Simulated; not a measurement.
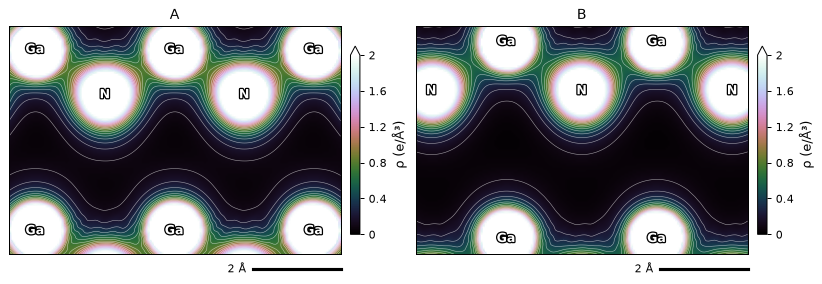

GaN. The valence charge density (pseudo) of two cells that differ in size, on the (11̄0) plane of each (indices in the axes of the calculation cell), at one length scale and on one colour scale: B has 13.3 Å³ an atom and A 10.5.

Space group I-4m2; a cell that goes back to a database of computed crystals (as listed there, or changed since), not necessarily the ambient phase.

Level of theory: DFT r2SCAN, scalar-relativistic, plane waves, PAW.

Question: What changes from the larger cell to the smaller?

Answer: From the larger cell to the smaller, the shortest Ga–N contact goes from 2.06 to 1.90 Å, and the density at its midpoint from 0.61 to 0.81 e/Å³; the pressure goes from −22 to 17 GPa; the Kohn–Sham gap goes from 0.88 eV to 2.5 eV.

Of two timed runs behind this (r2SCAN single point; inputs of 2 atoms), the shorter needed 14 s of wall time and the longer 17 s, on one thread of Intel Xeon at 2.5 GHz (Skylake/Cascade Lake). The hosts were shared with other jobs. The program was a development build.
